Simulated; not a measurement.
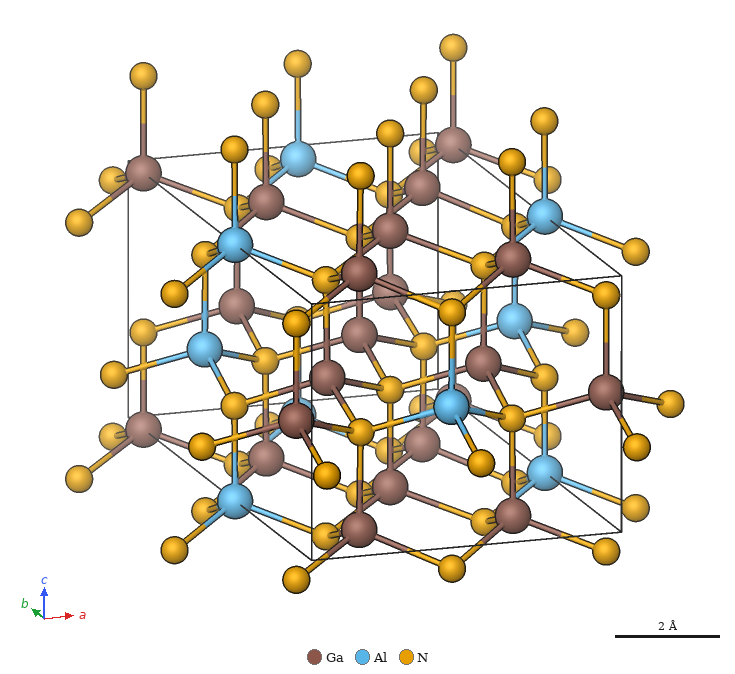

The figure gives a ball-and-stick picture of the atoms, viewed slightly off an axis. The outline marks the conventional unit cell. Some atoms of the next cells are drawn as well.

Unit-cell dimensions: a = 6.327 Å, b = 10.954 Å, c = 5.138 Å, α = 90.00°, β = 90.00°, γ = 90.00°.

The composition is AlGa3N4.

Question: Which Bravais lattice does it have?

Answer: Base-centred orthorhombic.

Question: To which atoms is each Al bonded?

Answer: Each Al has four N in a tetrahedral arrangement at about 1.9 Å.

Question: How is Ga coordinated?

Answer: Four N in a tetrahedral arrangement at about 1.9 Å.

Question: In how many dimensions do the bonds extend?

Answer: The bonds build a three-dimensional framework.

The model was built from a structure listed in the Materials Project, with elements exchanged, so it need not be a known form of the compound. It is drawn as it came out of a relaxation with DFT r2SCAN, scalar-relativistic, plane waves, PAW.

The r2SCAN cell relaxation behind this (16 atoms in its input) took 5.5 min of wall time on 2 threads of Arm Neoverse V2, with a peak memory of 1.2 GiB. The host was shared, so the time is rough. The program was a development build.
